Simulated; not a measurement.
**BiPO4: density, localisation and related maps**

```yaml
crystal:
  lattice:
    - [6.22622, 0.00000, -0.09074]
    - [0.00000, 6.67718, 0.00000]
    - [-4.78028, 0.00000, 6.31932]
  atoms:
    - { symbol: Bi, position: [0.83142, 0.15208, 0.72501] }
    - { symbol: Bi, position: [0.16858, 0.65208, 0.77499] }
    - { symbol: Bi, position: [0.16858, 0.84792, 0.27499] }
    - { symbol: Bi, position: [0.83142, 0.34792, 0.22501] }
    - { symbol: P, position: [0.32616, 0.16491, 0.70158] }
    - { symbol: P, position: [0.67384, 0.66491, 0.79842] }
    - { symbol: P, position: [0.67384, 0.83509, 0.29842] }
    - { symbol: P, position: [0.32616, 0.33509, 0.20158] }
    - { symbol: O, position: [0.20077, 0.00080, 0.74965] }
    - { symbol: O, position: [0.79923, 0.50080, 0.75035] }
    - { symbol: O, position: [0.79923, 0.99920, 0.25035] }
    - { symbol: O, position: [0.20077, 0.49920, 0.24965] }
    - { symbol: O, position: [0.13561, 0.34662, 0.62135] }
    - { symbol: O, position: [0.86439, 0.84662, 0.87865] }
    - { symbol: O, position: [0.86439, 0.65338, 0.37865] }
    - { symbol: O, position: [0.13561, 0.15338, 0.12135] }
    - { symbol: O, position: [0.34704, 0.11324, 0.52213] }
    - { symbol: O, position: [0.65296, 0.61324, 0.97787] }
    - { symbol: O, position: [0.65296, 0.88676, 0.47787] }
    - { symbol: O, position: [0.34704, 0.38676, 0.02213] }
    - { symbol: O, position: [0.62068, 0.20872, 0.89050] }
    - { symbol: O, position: [0.37932, 0.70872, 0.60950] }
    - { symbol: O, position: [0.37932, 0.79128, 0.10950] }
    - { symbol: O, position: [0.62068, 0.29128, 0.39050] }
```

Space group P2₁/c; changed on purpose from its base cell (volume × 0.88, shape and atoms relaxed); computed pressure about 19 GPa in this cell.

All numbers below come from an electronic-structure code, DFT PBEsol, scalar-relativistic, plane waves, PAW.

The density is the valence pseudo-density of a PAW calculation; it isn't the true density close to the nuclei.

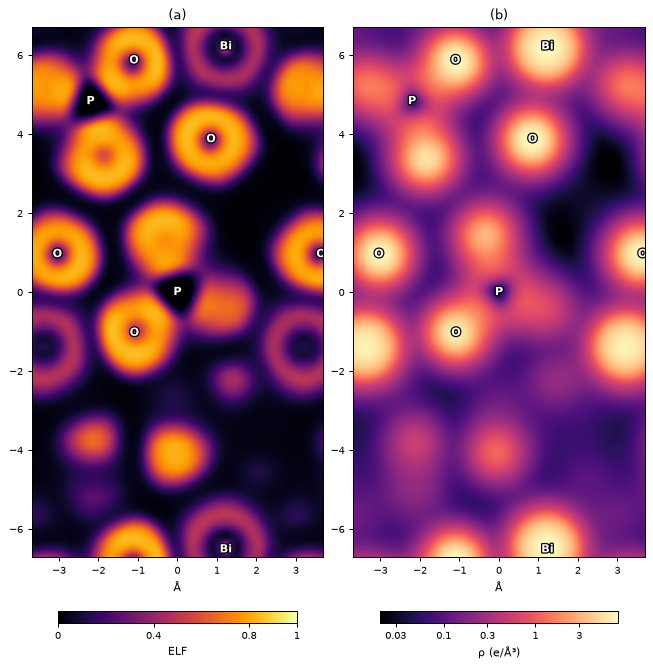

Figure 1. (a) ELF; (b) valence charge density (pseudo) on the (101) plane of the conventional cell.

Question: What do the fields say about this system?

Answer:
- Atoms in the plane: Bi, P and O.
- Atoms just off the plane (Bi, 0.3 Å away and O, 0.3 Å away) can leave unmarked features too.
- P–O (1.52 Å): ρ is about 1.8 e/Å³ halfway; the ELF peaks at about 0.85 between the atoms; a short, strongly polar bond.
- Bi–O (2.36 Å): the density is about 0.44 e/Å³ at the midpoint; the ELF is about 0.20 at the midpoint; no shared electron pair shows on this line.
- Bi–O (2.39 Å): the density is about 0.41 e/Å³ at the midpoint; the ELF peaks at about 0.85 in the valence shell of O, 0.6 Å from its nucleus, and drops to about 0.20 between the two atoms: no localised pair shows between them.
- Between the atoms the lowest density in this plane is 0.02 e/Å³.
- The features right at Bi lie inside the PAW spheres, where the map follows smoothed inner orbitals and isn't to be read closely.

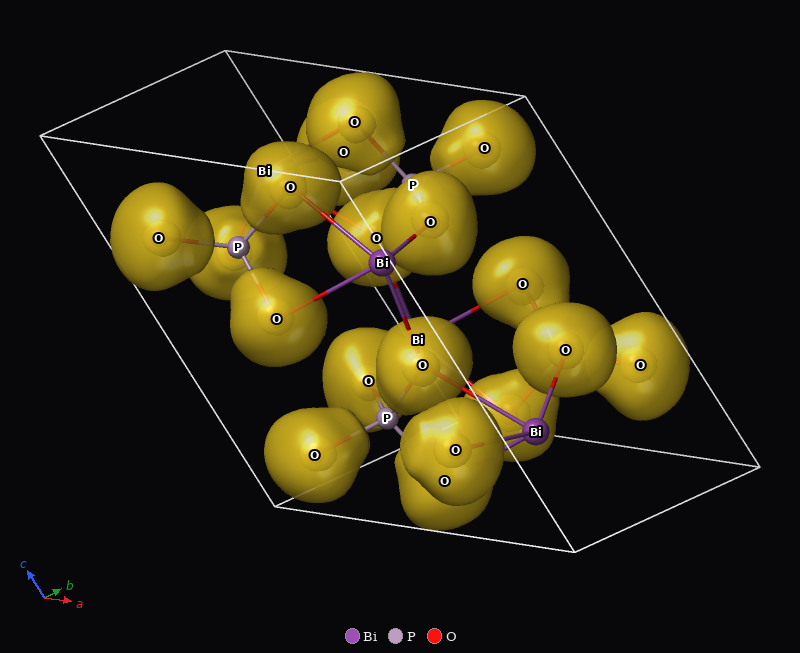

Figure 2. Isosurface of the electron localisation function at 0.65 (yellow), seen at an oblique angle. Core shells and regions of very low density are left out. Sticks mark near contacts.

Question: Describe the localisation domains.

Answer: The ELF exceeds this value in 16 regions on O in which the atom's valence shell and bonds are merged, counted in one cell of 24 atoms. Any copies at cell faces, edges or corners count once. Along the contacts the grid gives the following. Bi–O (2.31 Å): the ELF peaks at about 0.85 in the valence shell of O, 0.6 Å from its nucleus, and drops to about 0.20 between the two atoms; no shared electron pair shows on this line.

Question: Metal or insulator at this level of theory?

Answer: It is gapped, with a Kohn–Sham gap of 4.0 eV at the computed k-points (the band edges may lie off the mesh, which would make the gap smaller).

Time and hardware: the PBEsol fixed-volume relaxation behind this (24 atoms in its input) needed 3.5 min of wall time on 8 threads of Arm Neoverse N1, with a peak memory of 2.1 GiB. Launch command: `dft run input.yaml --threads 8 --pin off --max-ram 22528MiB --backend cpu --events-out ev --progress --plain --runs-dir out`. The host was shared, so the time is rough. The program was a development build.
